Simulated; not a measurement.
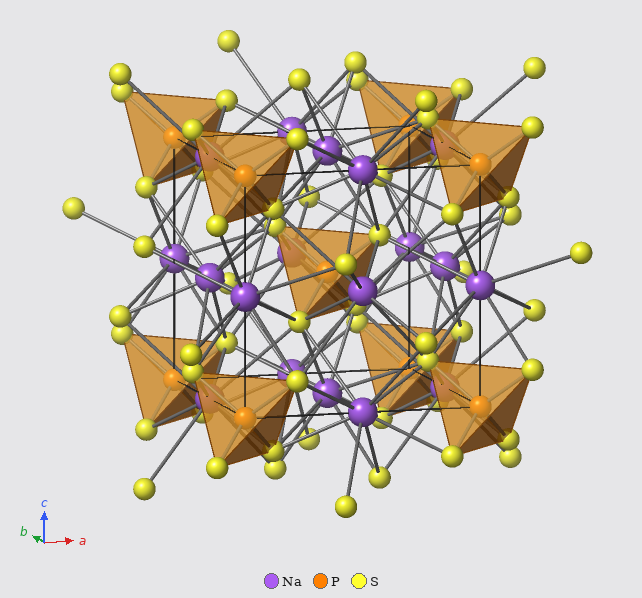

Drawn in the polyhedral manner and seen slightly off an axis. The frame is the conventional unit cell; atoms at its boundary are shown with their periodic copies. Some neighbours outside the box are added.

Na3PS4, space group I-43m (No. 217), a = 6.972 Å, b = 6.972 Å, c = 6.972 Å, α = 90.00°, β = 90.00°, γ = 90.00°. Its origin is a structure listed in the Materials Project. Earlier steps of the study, as a rule a relaxation of our own, may have changed the cell and positions, so they can lie some per cent off the listed ones. It went into a calculation with the program.

This one geometry was computed with an electronic-structure code (DFT, plane waves, PAW) at four levels of theory: PBE, PBE0, HSE06 and r2SCAN. It was relaxed beforehand with r2SCAN.

How does the band gap change with the level of theory?

PBE: a gap of 2.29 eV, direct; r2SCAN: a gap of 2.69 eV, direct; HSE06: a gap of 3.39 eV, direct; PBE0: a gap of 4.11 eV, direct.

Collect the results in a table.

| level | cutoff (eV) | k-mesh of the run's cell | gap (eV) | pressure (GPa) |
| --- | --- | --- | --- | --- |
| PBE | 420 | 6×6×6 | 2.29 | 1.4 |
| PBE0 | 420 | 4×4×4 | 4.11 | 0.0 |
| HSE06 | 420 | 4×4×4 | 3.39 | 0.1 |
| r2SCAN | 500 | 6×6×6 | 2.69 | 0.0 |

Gaps are taken on the k-mesh, the band path or extra points of each run.

Wall time of the runs with 8 atoms in the input: r2SCAN single point, 4.9 s; PBE band structure, 5.1 s; PBE0 single point, 40 s; HSE06 single point, 40 s. They ran on 4 threads of Arm Neoverse V2. Each time covers all that its run computed. The hosts were shared with other jobs. The program was a development build.
